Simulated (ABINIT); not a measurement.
GaAs: geometry relaxation (part 4 of 4)

GaAs (Imm2, 2 atoms in the cell); Kohn-Sham DFT of a periodic cell, PBEsol, JTH PAW PBE v2.0, no spin polarisation (ABINIT 10.8.3); cutoff 462.59 eV, 8×8×8 k-mesh, fermi-dirac of 0.05 eV. The structure derives from a Materials Project entry.

Geometry of the input (Å; fractional positions):
```
-2.4781  2.6317  1.4848
2.4781  -2.6317  1.4848
2.4781  2.6317  -1.4848
As 0.9524  0.9524  -0.0000
Ga 0.6021  0.1021  0.5000
```

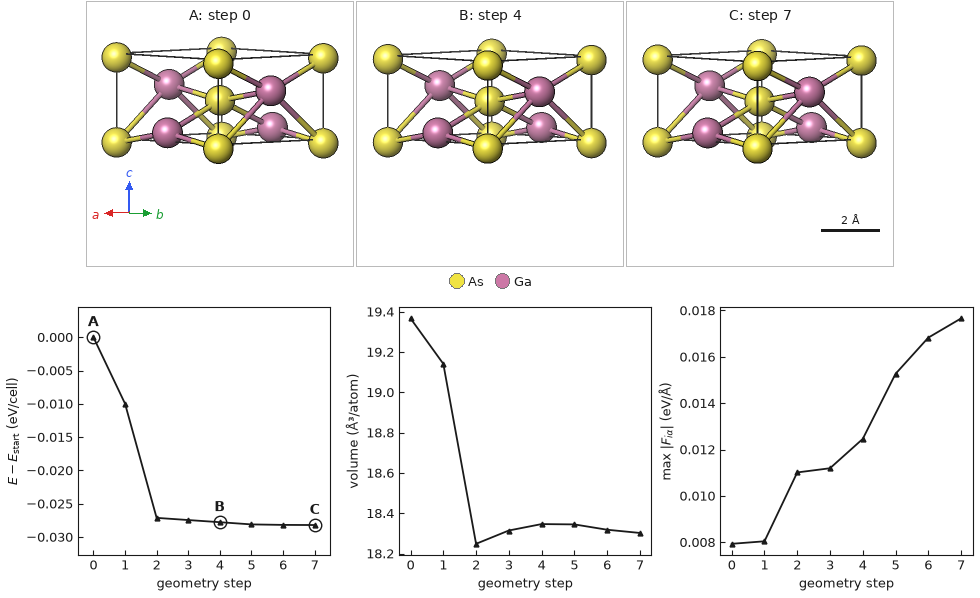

Figure 1. Frames of the relaxation (ball-and-stick view of the cell 2 times as large as that of the calculation, set on its symmetry axes, seen at an oblique angle) above the curves, on which the letters mark them (steps are counted from 0).

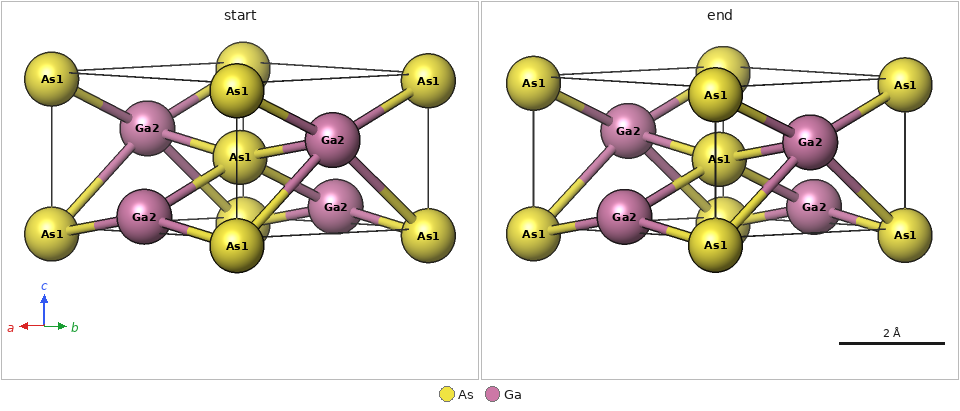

Figure 2. Before (left) and after (right) the relaxation, at one scale (ball-and-stick view of the cell 2 times as large as that of the calculation, set on its symmetry axes, seen at an oblique angle). No atom moves by more than 0.005 Å relative to the cell. Cell: a 4.956 → 4.909 Å (−1.0 %), b 5.263 → 5.170 Å (−1.8 %), c 2.970 → 2.885 Å (−2.9 %). Volume −5.5 %. Among the contacts that change: As1–Ga2 3.140 → 3.091 Å. The space group stays Imm2 (No. 44). The energy falls by 28.2 meV per cell of the calculation in 7 geometry steps. The largest force component goes from 0.0079 to 0.018 eV/Å. (Atoms are counted from 1 in the order of the input.)

The PBEsol cell relaxation behind this (2 atoms in its input) took 6.4 min (wall time) on one thread of Intel Xeon Platinum 8488C (Sapphire Rapids). The command was `abinit run.abi > log 2>&1`. The host was shared, so the time is rough.
